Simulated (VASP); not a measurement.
# Geometry relaxation of ZnNi (part 3 of 3)

ZnNi (P1, 2 atoms in the cell); Kohn-Sham DFT of a periodic cell, PBE, DFT+U, VASP PAW PBE potentials, minimal, spin-polarised (VASP 6.6.1); cutoff 500 eV, 10×10×8 k-mesh, fermi-dirac of 0.02 eV, collinear spins. The structure derives from an entry of the Crystallography Open Database.

Geometry of the input (Å; fractional positions):
```
2.7542  0.0000  0.0000
0.0000  2.7542  0.0000
0.0000  0.0000  3.2140
Zn 0.5045  0.5011  0.5009
Ni 0.9878  0.9882  0.0206
```

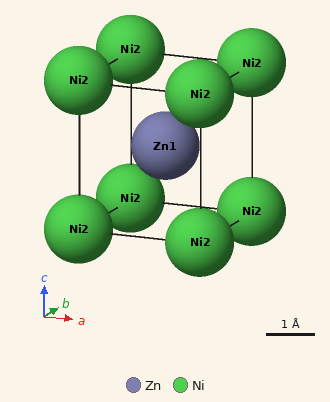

Fig. 1: The geometry at step 3 of the log (spheres-only view of the cell of the calculation, seen slightly off an axis; atoms are numbered from 1 in the order of the input).

Parts of OUTCAR, continued:
```
 -----------------------------------------------------------------------------
  energy-cutoff  :      500.00
  volume of cell :       24.38
      direct lattice vectors                 reciprocal lattice vectors
     2.754180910  0.000000000  0.000000000     0.363084355  0.000000000  0.000000000
     0.000000000  2.754180910  0.000000000     0.000000000  0.363084355  0.000000000
     0.000000000  0.000000000  3.214000000     0.000000000  0.000000000  0.311138768

 POSITION                                       TOTAL-FORCE (eV/Angst)
 -----------------------------------------------------------------------------------
      1.36824      1.36363      1.64278        -0.013762     -0.010421     -0.012913
      2.74189      2.73823      0.03315         0.013762      0.010421      0.012913
 -----------------------------------------------------------------------------------
    total drift:                                0.000096     -0.000136      0.000684

  FREE ENERGIE OF THE ION-ELECTRON SYSTEM (eV)
  ---------------------------------------------------
  free  energy   TOTEN  =        -2.7745871071 eV

  energy  without entropy=       -2.7739710983  energy(sigma->0) =       -2.77427910

atom =   2  type =  2  l = 2

 onsite density matrix

spin component  1

  0.9190  0.0000 -0.0000  0.0000  0.0000
  0.0000  0.8950  0.0000  0.0000  0.0000
 -0.0000  0.0000  0.8974  0.0000  0.0001
  0.0000  0.0000  0.0000  0.8950 -0.0000
  0.0000  0.0000  0.0001 -0.0000  0.8584

spin component  2

  0.9190  0.0000 -0.0000  0.0000  0.0000
  0.0000  0.8948  0.0000  0.0000  0.0000
 -0.0000  0.0000  0.8923  0.0000 -0.0000
  0.0000  0.0000  0.0000  0.8948 -0.0000
  0.0000  0.0000 -0.0000 -0.0000  0.8408

 occupancies and eigenvectors

  o =  0.8408  v =  0.0000  0.0000  0.0000  0.0000  0.0000 -0.0000 -0.0000  0.0001  0.0000  1.0000      0.0000  0.0000  0.0000  0.0000  0.0000  0.0000  0.0000  0.0000  0.0000  0.0000
  o =  0.8584  v =  0.0000  0.0000  0.0013 -0.0000 -1.0000  0.0000  0.0000  0.0000  0.0000  0.0000      0.0000  0.0000  0.0000  0.0000  0.0000  0.0000  0.0000  0.0000  0.0000  0.0000
  o =  0.8923  v =  0.0000  0.0000  0.0000  0.0000  0.0000  0.0000 -0.0000  1.0000 -0.0000 -0.0001      0.0000  0.0000  0.0000  0.0000  0.0000  0.0000  0.0000  0.0000  0.0000  0.0000
  o =  0.8948  v =  0.0000  0.0000  0.0000  0.0000  0.0000  0.0000 -0.9999 -0.0000  0.0138 -0.0000      0.0000  0.0000  0.0000  0.0000  0.0000  0.0000  0.0000  0.0000  0.0000  0.0000
  o =  0.8948  v =  0.0000  0.0000  0.0000  0.0000  0.0000  0.0000 -0.0138 -0.0000 -0.9999  0.0000      0.0000  0.0000  0.0000  0.0000  0.0000  0.0000  0.0000  0.0000  0.0000  0.0000
  o =  0.8950  v = -0.0000  0.9996 -0.0000 -0.0278  0.0000  0.0000  0.0000  0.0000  0.0000  0.0000      0.0000  0.0000  0.0000  0.0000  0.0000  0.0000  0.0000  0.0000  0.0000  0.0000
  o =  0.8950  v =  0.0000 -0.0278  0.0000 -0.9996  0.0000  0.0000  0.0000  0.0000  0.0000  0.0000      0.0000  0.0000  0.0000  0.0000  0.0000  0.0000  0.0000  0.0000  0.0000  0.0000
  o =  0.8974  v =  0.0000  0.0000  1.0000  0.0000  0.0013  0.0000  0.0000  0.0000  0.0000  0.0000      0.0000  0.0000  0.0000  0.0000  0.0000  0.0000  0.0000  0.0000  0.0000  0.0000
  o =  0.9190  v = -1.0000 -0.0000  0.0000 -0.0000 -0.0000  0.0000  0.0000  0.0000  0.0000  0.0000      0.0000  0.0000  0.0000  0.0000  0.0000  0.0000  0.0000  0.0000  0.0000  0.0000
  o =  0.9190  v =  0.0000  0.0000  0.0000  0.0000  0.0000 -1.0000 -0.0000  0.0000 -0.0000 -0.0000      0.0000  0.0000  0.0000  0.0000  0.0000  0.0000  0.0000  0.0000  0.0000  0.0000

 number of electron      21.9999996 magnetization       0.0155558

 Free energy of the ion-electron system (eV)
  ---------------------------------------------------
  ext. energy  EPLUGINS =         0.00000000
  ---------------------------------------------------
  free energy    TOTEN  =        -2.77464300 eV

  energy without entropy =       -2.77402619  energy(sigma->0) =       -2.77433459

 E-fermi :   5.3482     XC(G=0): -12.5667     alpha+bet :-11.9904

 val. band max:        5.3385615213   @ k =   0.5000   0.0000   0.1250
 cond. band min:       5.3587244982   @ k =   0.5000   0.1000   0.5000
 fundamental gap:      0.0201629769
 Fermi energy:         5.3482385287

 spin component 1

 k-point     1 :       0.0000    0.0000    0.0000
  band No.  band energies     occupation
      1      -4.0332      1.00000
      2      -2.1932      1.00000
      3      -2.1126      1.00000
      4      -1.3765      1.00000
      5      -1.3765      1.00000
      6      -1.2218      1.00000
      7       2.5850      1.00000
      8       2.6005      1.00000
      9       3.7228      1.00000
     10       3.7229      1.00000
     11       3.7262      1.00000
     12       9.8463      0.00000
     13      15.1320      0.00000
     14      15.1320      0.00000
     15      15.1353      0.00000

 k-point     2 :       0.1000    0.0000    0.0000
  band No.  band energies     occupation
      1      -3.8248      1.00000
      2      -2.1498      1.00000
      3      -2.0691      1.00000
      4      -1.4046      1.00000
      5      -1.3635      1.00000
      6      -1.2454      1.00000
      7       2.5821      1.00000
      8       2.6566      1.00000
      9       3.5722      1.00000
     10       3.6521      1.00000
     11       3.7146      1.00000
     12      10.2125      0.00000
     13      13.2402      0.00000
     14      15.2710      0.00000
     15      15.4208      0.00000

 k-point     3 :       0.0000    0.1000    0.0000
  band No.  band energies     occupation
      1      -3.8248      1.00000
      2      -2.1497      1.00000
      3      -2.0691      1.00000
      4      -1.4046      1.00000
      5      -1.3636      1.00000
      6      -1.2454      1.00000
      7       2.5827      1.00000
      8       2.6560      1.00000
      9       3.5723      1.00000
     10       3.6521      1.00000
     11       3.7145      1.00000
     12      10.2125      0.00000
     13      13.2401      0.00000
     14      15.2710      0.00000
     15      15.4208      0.00000

 k-point     4 :       0.2000    0.0000    0.0000
  band No.  band energies     occupation
      1      -3.2259      1.00000
      2      -2.0395      1.00000
      3      -1.9302      1.00000
      4      -1.4774      1.00000
      5      -1.3295      1.00000
      6      -1.3067      1.00000
      7       2.5645      1.00000
      8       2.7950      1.00000
      9       3.2254      1.00000
     10       3.4656      1.00000
     11       3.6927      1.00000
     12      10.3568      0.00000
     13      11.2056      0.00000
     14      15.5855      0.00000
     15      16.2501      0.00000

 k-point     5 :       0.0000    0.2000    0.0000
  band No.  band energies     occupation
      1      -3.2259      1.00000
      2      -2.0395      1.00000
      3      -1.9303      1.00000
      4      -1.4774      1.00000
      5      -1.3295      1.00000
      6      -1.3067      1.00000
      7       2.5651      1.00000
      8       2.7944      1.00000
      9       3.2255      1.00000
     10       3.4656      1.00000
     11       3.6926      1.00000
     12      10.3567      0.00000
     13      11.2056      0.00000
     14      15.5856      0.00000
     15      16.2501      0.00000

 [... the levels of 18 k-points are left out ...]

 k-point    24 :      -0.4000    0.1000    0.0000
  band No.  band energies     occupation
      1      -1.9563      1.00000
      2      -1.7438      1.00000
      3      -1.6540      1.00000
      4      -1.5775      1.00000
      5      -1.3158      1.00000
      6      -0.3211      1.00000
      7       2.3816      1.00000
      8       2.6251      1.00000
      9       2.6835      1.00000
     10       3.2443      1.00000
     11       3.6110      1.00000
     12       6.0237      0.00000
     13      14.5754      0.00000
     14      16.6484      0.00000
     15      17.3899      0.00000

 [... further k-points ...]

 spin component 2

 k-point     1 :       0.0000    0.0000    0.0000
  band No.  band energies     occupation
      1      -4.0384      1.00000
      2      -2.1896      1.00000
      3      -2.1113      1.00000
      4      -1.3775      1.00000
      5      -1.3775      1.00000
      6      -1.2226      1.00000
      7       2.6371      1.00000
      8       2.7593      1.00000
      9       3.7368      1.00000
     10       3.7383      1.00000
     11       3.7384      1.00000
     12       9.8399      0.00000
     13      15.1286      0.00000
     14      15.1286      0.00000
     15      15.1492      0.00000

 k-point     2 :       0.1000    0.0000    0.0000
  band No.  band energies     occupation
      1      -3.8300      1.00000
      2      -2.1465      1.00000
      3      -2.0680      1.00000
      4      -1.4056      1.00000
      5      -1.3646      1.00000
      6      -1.2462      1.00000
      7       2.6450      1.00000
      8       2.8040      1.00000
      9       3.5871      1.00000
     10       3.6625      1.00000
     11       3.7302      1.00000
     12      10.2067      0.00000
     13      13.2475      0.00000
     14      15.2835      0.00000
     15      15.4175      0.00000

 k-point     3 :       0.0000    0.1000    0.0000
  band No.  band energies     occupation
      1      -3.8300      1.00000
      2      -2.1465      1.00000
      3      -2.0680      1.00000
      4      -1.4056      1.00000
      5      -1.3646      1.00000
      6      -1.2462      1.00000
      7       2.6450      1.00000
      8       2.8041      1.00000
      9       3.5872      1.00000
     10       3.6625      1.00000
     11       3.7301      1.00000
     12      10.2067      0.00000
     13      13.2475      0.00000
     14      15.2835      0.00000
     15      15.4175      0.00000

 k-point     4 :       0.2000    0.0000    0.0000
  band No.  band energies     occupation
      1      -3.2310      1.00000
      2      -2.0378      1.00000
      3      -1.9289      1.00000
      4      -1.4787      1.00000
      5      -1.3306      1.00000
      6      -1.3075      1.00000
      7       2.6407      1.00000
      8       2.9257      1.00000
      9       3.2393      1.00000
     10       3.4756      1.00000
     11       3.7083      1.00000
     12      10.3729      0.00000
     13      11.2009      0.00000
     14      15.5965      0.00000
     15      16.2471      0.00000

 k-point     5 :       0.0000    0.2000    0.0000
  band No.  band energies     occupation
      1      -3.2310      1.00000
      2      -2.0378      1.00000
      3      -1.9289      1.00000
      4      -1.4787      1.00000
      5      -1.3306      1.00000
      6      -1.3075      1.00000
      7       2.6405      1.00000
      8       2.9259      1.00000
      9       3.2394      1.00000
     10       3.4756      1.00000
     11       3.7082      1.00000
     12      10.3730      0.00000
     13      11.2009      0.00000
     14      15.5965      0.00000
     15      16.2471      0.00000

 [... the levels of 18 k-points are left out ...]

 k-point    24 :      -0.4000    0.1000    0.0000
  band No.  band energies     occupation
      1      -1.9584      1.00000
      2      -1.7458      1.00000
      3      -1.6554      1.00000
      4      -1.5776      1.00000
      5      -1.3170      1.00000
      6      -0.3160      1.00000
      7       2.4144      1.00000
      8       2.6961      1.00000
      9       2.7217      1.00000
     10       3.2695      1.00000
     11       3.6266      1.00000
     12       6.1026      0.00000
     13      14.5724      0.00000
     14      16.6527      0.00000
     15      17.3893      0.00000

 [... further k-points ...]

--------------------------------------- Ionic step        6  -------------------------------------------

------------------------ aborting loop because EDIFF is reached ----------------------------------------

  FORCE on cell =-STRESS in cart. coord.  units (eV):
  Direction    XX          YY          ZZ          XY          YZ          ZX
  --------------------------------------------------------------------------------------
  -------------------------------------------------------------------------------------
  Total       -1.3359060     -1.3348910     -1.3099327     -0.0003057      0.0000172      0.0000084
  in kB      -87.7921465    -87.7254485    -86.0852568     -0.0200892      0.0011308      0.0005506
  external PRESSURE =     -87.2009506 kB  Pullay stress =       0.0000000 kB

 VOLUME and BASIS-vectors are now :
 -----------------------------------------------------------------------------
  energy-cutoff  :      500.00
  volume of cell :       24.38
      direct lattice vectors                 reciprocal lattice vectors
     2.754180910  0.000000000  0.000000000     0.363084355  0.000000000  0.000000000
     0.000000000  2.754180910  0.000000000     0.000000000  0.363084355  0.000000000
     0.000000000  0.000000000  3.214000000     0.000000000  0.000000000  0.311138768

 POSITION                                       TOTAL-FORCE (eV/Angst)
 -----------------------------------------------------------------------------------
      1.36640      1.36223      1.64148         0.000214      0.000251     -0.000456
      2.74373      2.73963      0.03446        -0.000214     -0.000251      0.000456
 -----------------------------------------------------------------------------------
    total drift:                                0.000225      0.000101      0.000669

  FREE ENERGIE OF THE ION-ELECTRON SYSTEM (eV)
  ---------------------------------------------------
  free  energy   TOTEN  =        -2.7746430007 eV

  energy  without entropy=       -2.7740261862  energy(sigma->0) =       -2.77433459

 reached required accuracy - stopping structural energy minimisation

 total charge

# of ion       s       p       d       tot
------------------------------------------
    1        0.603   0.477   9.743  10.823
    2        0.380   0.347   8.869   9.596
--------------------------------------------------
tot          0.983   0.824  18.611  20.418

 magnetization (x)

# of ion       s       p       d       tot
------------------------------------------
    1       -0.000  -0.001  -0.001  -0.002
    2        0.000  -0.002   0.023   0.022
--------------------------------------------------
tot         -0.000  -0.003   0.022   0.019
```

CONTCAR:
```
Zn Ni
   1.00000000000000
     2.7541809100000001    0.0000000000000000    0.0000000000000000
     0.0000000000000000    2.7541809100000001    0.0000000000000000
     0.0000000000000000    0.0000000000000000    3.2140000000000000
  Zn              Ni
     1     1
Direct
     0.4961178166064459    0.4946038950194637    0.5107265105706527
     0.9962051833935531    0.9947161049805355    0.0107214894293468

  0.00000000E+00  0.00000000E+00  0.00000000E+00
  0.00000000E+00  0.00000000E+00  0.00000000E+00
```

Trajectory as extended XYZ (Å, eV, eV/Å), 6 frames, from step=0 to step=5:
```
2
Lattice="2.7542 0.0000 0.0000 0.0000 2.7542 0.0000 0.0000 0.0000 3.2140" Properties=species:S:1:pos:R:3:forces:R:3 step=0 energy=-2.75827
Zn    1.3896    1.3802    1.6098   -0.1787  -0.1386   0.3135
Ni    2.7206    2.7217    0.0662    0.1787   0.1386  -0.3135
2
Lattice="2.7542 0.0000 0.0000 0.0000 2.7542 0.0000 0.0000 0.0000 3.2140" Properties=species:S:1:pos:R:3:forces:R:3 step=1 energy=-2.76942
Zn    1.3809    1.3735    1.6249   -0.1102  -0.0853   0.1624
Ni    2.7292    2.7284    0.0510    0.1102   0.0853  -0.1624
2
Lattice="2.7542 0.0000 0.0000 0.0000 2.7542 0.0000 0.0000 0.0000 3.2140" Properties=species:S:1:pos:R:3:forces:R:3 step=2 energy=-2.77441
Zn    1.3694    1.3645    1.6451   -0.0228  -0.0172  -0.0353
Ni    2.7407    2.7373    0.0308    0.0228   0.0172   0.0353
2
Lattice="2.7542 0.0000 0.0000 0.0000 2.7542 0.0000 0.0000 0.0000 3.2140" Properties=species:S:1:pos:R:3:forces:R:3 step=3 energy=-2.77442
Zn    1.3700    1.3650    1.6441   -0.0273  -0.0208  -0.0250
Ni    2.7401    2.7369    0.0319    0.0273   0.0208   0.0250
2
Lattice="2.7542 0.0000 0.0000 0.0000 2.7542 0.0000 0.0000 0.0000 3.2140" Properties=species:S:1:pos:R:3:forces:R:3 step=4 energy=-2.77459
Zn    1.3682    1.3636    1.6428   -0.0138  -0.0104  -0.0129
Ni    2.7419    2.7382    0.0331    0.0138   0.0104   0.0129
2
Lattice="2.7542 0.0000 0.0000 0.0000 2.7542 0.0000 0.0000 0.0000 3.2140" Properties=species:S:1:pos:R:3:forces:R:3 step=5 energy=-2.77464
Zn    1.3664    1.3622    1.6415    0.0002   0.0003  -0.0005
Ni    2.7437    2.7396    0.0345   -0.0002  -0.0003   0.0005
```

Time and hardware: the PBE+U relaxation behind this (2 atoms in its input) took 8.7 min (wall time) on one MPI rank of Intel Xeon Platinum 8488C (Sapphire Rapids). The host was shared, so the time is rough.
